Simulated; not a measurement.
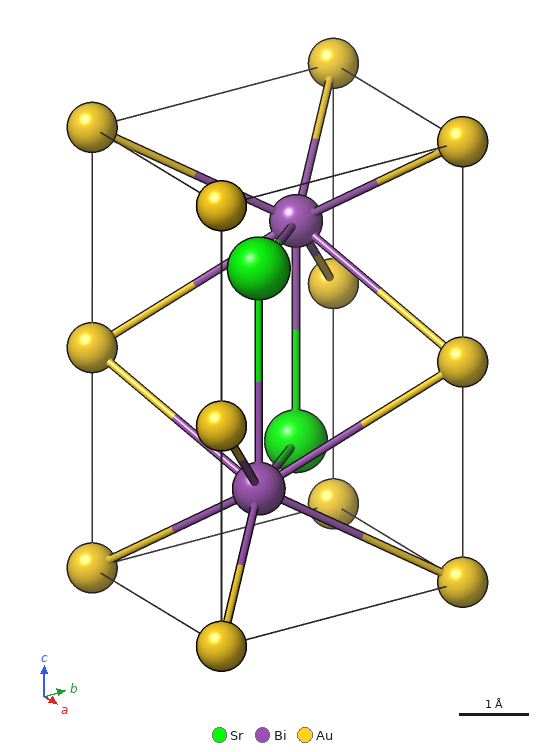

This ball-and-stick model is shown slightly off an axis. The lines enclose the conventional unit cell; boundary atoms appear with their images.

SrBiAu, ZrBeSi type, space group P6_3/mmc (No. 194), a = 5.526 Å, b = 5.526 Å, c = 6.637 Å, α = 90.00°, β = 90.00°, γ = 120.00°. The structure comes from a structure as deposited in the Crystallography Open Database. Earlier steps of the study may have refined or changed the cell and positions. An electronic-structure calculation with the program was run on it.

This one geometry was computed with an electronic-structure code (DFT, plane waves, PAW) at four levels of theory: PBEsol, PBE, r2SCAN and PBE with spin-orbit coupling.

**Which level gives the highest pressure at this volume, and what does that say about its equilibrium volume?**

Highest: PBE (0.0 GPa) and PBE with spin-orbit coupling (0.4 GPa), which points to the largest equilibrium volume. Lowest, with the smallest volume: PBEsol (-2.8 GPa). Levels within 0.5 GPa of each other can't be told apart.

**How does the band gap change with the level of theory?**

All levels give a metal.

**Collect the results in a table.**

| level | cutoff (eV) | k-mesh of the run's cell | gap (eV) | pressure (GPa) |
| --- | --- | --- | --- | --- |
| PBEsol | 420 | 9×9×6 | metal | -2.8 |
| PBE | 420 | 9×9×6 | metal | 0.0 |
| r2SCAN | 500 | 9×9×6 | metal | -0.7 |
| PBE with spin-orbit coupling | 420 | 9×9×6 | metal | 0.4 |

Gaps are taken on the k-mesh, the band path or extra points of each run.

Wall time of the runs with 6 atoms in the input: PBEsol single point, 2.6 min; PBE single point, 2.6 min; r2SCAN single point, 4.5 min; PBE single point with spin-orbit coupling, 12 min. They ran on one thread of Arm Neoverse V1. Launch command: `dft run input.yaml --threads 1 --pin off --max-ram 2560MiB --backend cpu --events-out ev --progress --plain --runs-dir out`. Each time covers all that its run computed. The hosts were shared, and the program was a development build.
